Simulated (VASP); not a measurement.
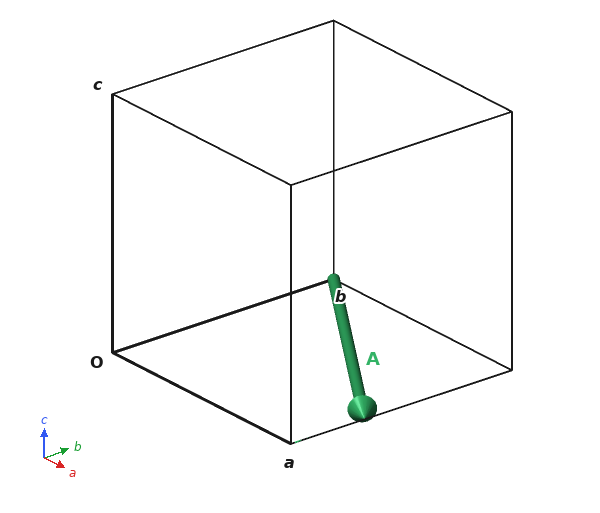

For AlP, coordinates from a relaxation with VASP 6.6.1, VASP Kohn-Sham DFT of a periodic cell, LDA, VASP PAW LDA potentials, recommended: the arrow starts at a corner of the unit cell and ends on its surface; where a tip isn't a corner, dashed lines run from it parallel to the axes. Geometry calculated from the standardised cell; symmetry tolerance 0.002 Å.

a = 5.435 Å, b = 5.435 Å, c = 5.435 Å, α = 90.00°, β = 90.00°, γ = 90.00°.

### Give [uvw] of the arrow.

Arrow A runs from (0, 1, 0) to (1, 1/3, 0), so [3 −2 0].

### How long is the vector ua + vb + wc?

19.596 Å.

Time and hardware: the LDA cell relaxation behind this (2 atoms in its input) took 9.6 s of wall time on one MPI rank of Intel Xeon Platinum 8488C (Sapphire Rapids). The host was shared with other jobs.
